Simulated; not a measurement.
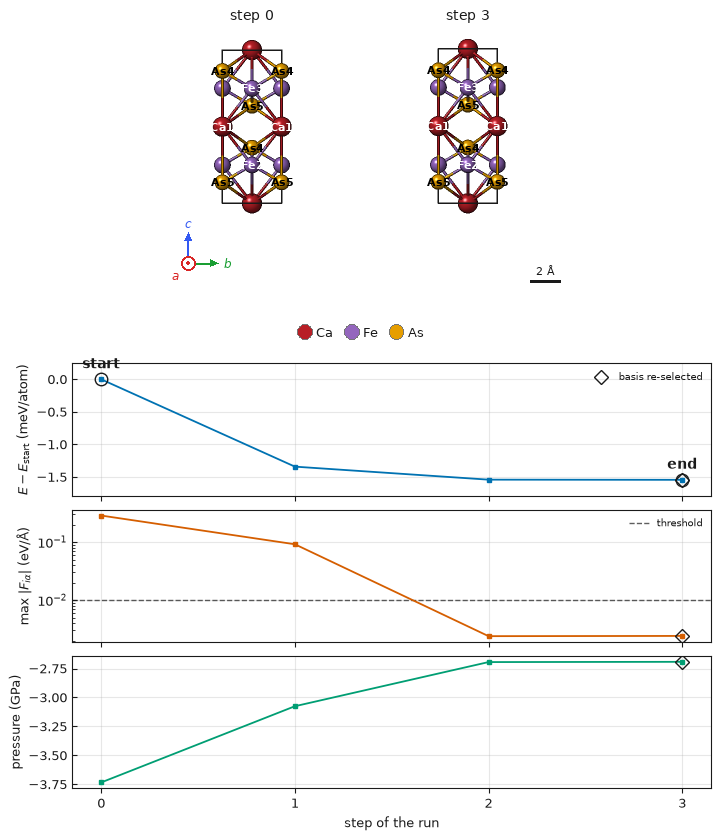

First and last geometry of a relaxation of a crystal of CaFe$_{2}$As$_{2}$ (set up in I4/mmm), with the history of the run. Style: ball-and-stick. Shown: the conventional cell (2 times the calculation's cell), along the a axis. Lengths and directions refer to the drawn axes.

Case: volume × 1.03, shape and atoms relaxed.

Theory: DFT PBEsol, scalar-relativistic, plane waves, PAW. Settings: plane-wave cutoff 420 eV; k-point mesh 10 × 10 × 10; occupations gaussian; smearing width 0.1 eV; no spin polarisation; cell relaxed at fixed volume; force threshold 0.01 eV/Å; at most 30 steps.

Q: What do the curves and the structures tell?

A: It converged. After 2 accepted moves (3 points after the start) the energy has fallen by 1.5 meV per atom. Largest force component: 0.29 eV/Å at the start, 0.0024 eV/Å at the end. The pressure goes from −3.73 to −2.69 GPa. At 1 point the geometry stayed and the basis and grid were re-selected for the new cell (energy shift of less than 0.05 meV per atom at most each time). The largest moves relative to the cell, 0.020 Å, are those of As4 and As5. As5 goes along +c. Fe and Ca stay in place. The drawn cell changes at constant volume: a = b 3.970 → 3.954 Å (−0.4 %), c 10.291 → 10.371 Å (+0.8 %). Among the contacts that change: Fe2–As4 2.301 → 2.289 Å, Ca1–Fe2 3.249 → 3.261 Å, Ca1–As4 3.738 → 3.747 Å, Ca1–As4 (another image) 3.140 → 3.145 Å. The space group stays I4/mmm (No. 139).

| step | E − E(0), meV/atom | largest force component, eV/Å | pressure, GPa | note |
| --- | --- | --- | --- | --- |
| 0 | 0.00 | 0.2875 | -3.73 |  |
| 1 | -1.34 | 0.0919 | -3.08 |  |
| 2 | -1.54 | 0.0024 | -2.69 |  |
| 3 | -1.54 | 0.0024 | -2.69 | same geometry, new basis |

Limits of the set-up: an element that often carries a moment was run without spin polarisation.

A run of the PBEsol fixed-volume relaxation behind this (5 atoms in its input) took 40 s of wall time on 2 threads of Intel Xeon 6975P-C (Granite Rapids), with a peak memory of 0.79 GiB. Launch command: `dft run input.yaml --threads 2 --pin off --max-ram 5120MiB --backend cpu --events-out ev --progress --plain --runs-dir out`. The host was shared with other jobs. The program was a development build.
